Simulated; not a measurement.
A periodic structure is given below.

```cif
data_structure
_symmetry_space_group_name_H-M 'P 1'
_symmetry_Int_Tables_number 1
_cell_length_a 2.5666
_cell_length_b 2.5666
_cell_length_c 25.8892
_cell_angle_alpha 90.000
_cell_angle_beta 90.000
_cell_angle_gamma 90.000
_cell_volume 170.55
loop_
_atom_site_label
_atom_site_type_symbol
_atom_site_fract_x
_atom_site_fract_y
_atom_site_fract_z
_atom_site_occupancy
Cu1 Cu 0.50000 0.50000 0.28970 1
Cu2 Cu 0.00000 0.00000 0.35980 1
Cu3 Cu 0.50000 0.50000 0.42990 1
Cu4 Cu 0.00000 0.00000 0.50000 1
Cu5 Cu 0.50000 0.50000 0.57010 1
Cu6 Cu 0.00000 0.00000 0.64020 1
Cu7 Cu 0.50000 0.50000 0.71030 1
```

### Describe what this structure looks like.

The element is copper. The cell holds seven atoms. Numbers of contacts at bonding distance: Cu 8 to 12 (mean 10.9). The contacts within bonding distance build Cu layers parallel to (001).

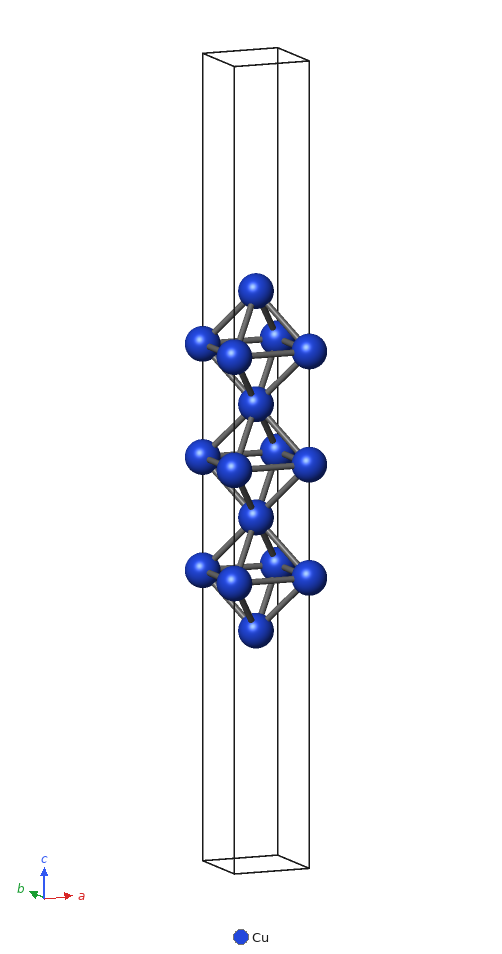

An orthographic ball-and-stick view of the structure, slightly off an axis. The simulation cell is drawn as a box.

Starting structure: a structure based on an entry of the Crystallography Open Database, from which, or from its relaxed cell, a slab was cut. Earlier steps of the study, as a rule a relaxation of our own, may have changed the cell and positions, so they can lie some per cent off the listed ones. An electronic-structure calculation with the program was run on it.

Cost: the PBE single point behind this (7 atoms in its input) needed 20 s (wall time) on one thread of Intel Xeon 6975P-C (Granite Rapids), with a peak memory of 0.56 GiB. Launch command: `dft run input.yaml --threads 1 --pin off --max-ram 2560MiB --backend cpu --events-out ev --progress --plain --runs-dir out`. The host was shared with other jobs. The program was a development build.
